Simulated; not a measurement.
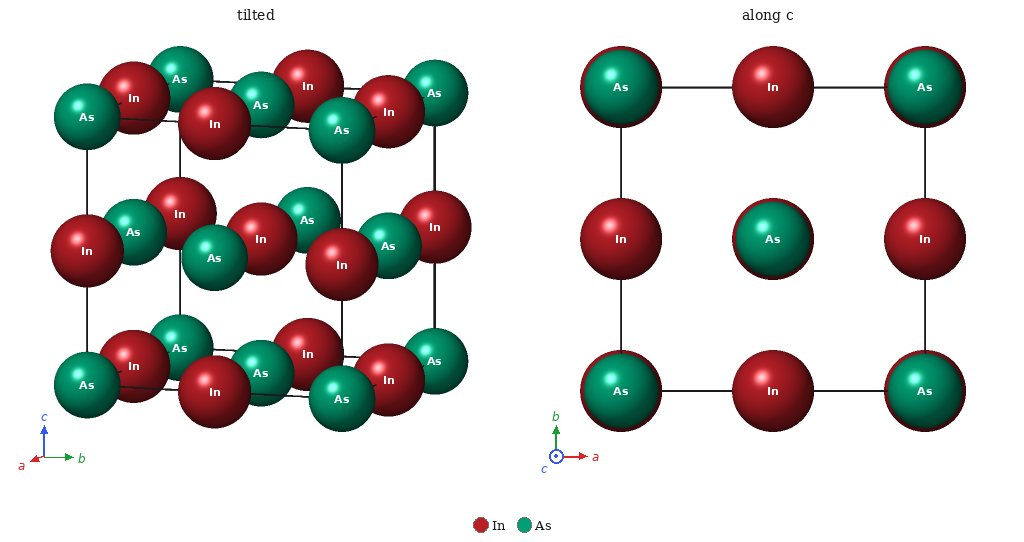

Spheres-only drawing of the structure, looking slightly off an axis and along the c axis. The wireframe shows the conventional unit cell. Cell: a = 5.75 Å, b = 5.75 Å, c = 5.75 Å, α = 90.00°, β = 90.00°, γ = 90.00°.

Source of the structure: a structure listed in the Materials Project. Earlier steps of the study may have refined or changed the cell and positions. An electronic-structure calculation with the program was run on it.

Describe the arrangement of the atoms.

Its composition is InAs. Space group Fm-3m (No. 225), lattice face-centred cubic. The arrangement is known as rock salt (NaCl type). The cell has 8 atoms, namely 4 In, 4 As. Each In atom has six As in an octahedral arrangement at about 2.9 Å around it. Each As atom has six In in an octahedral arrangement at about 2.9 Å around it.

Theory: DFT PBE, scalar-relativistic, plane waves, PAW. Numerical settings: a kinetic-energy cutoff of 420 eV, k-points about 0.12 Å⁻¹ apart, Gaussian smearing of 0.1 eV, no spin polarisation.

What is the electronic character?

No gap: in this calculation bands cross the Fermi level.

How are the electrons shared out in a Bader analysis?

In +0.70 e; As -0.70 e.

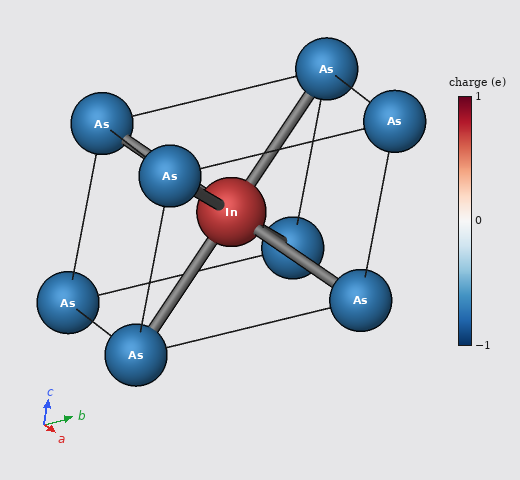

The atoms coloured by those charges. The run's cell of 2 atoms is drawn, so axes and origin can differ from the first picture.

Has the structure come to rest?

Yes. All forces vanish to within 0.01 eV/Å. The pressure is 0.0 GPa, close to zero.

Cost: the PBE single point behind this (2 atoms in its input) took 25 s on one thread of Arm Neoverse V2, with a peak memory of 0.42 GiB. Launch command: `dft run input.yaml --threads 1 --pin off --max-ram 2560MiB --backend cpu --events-out ev --progress --plain --runs-dir out`. The host was shared, and the program was a development build.
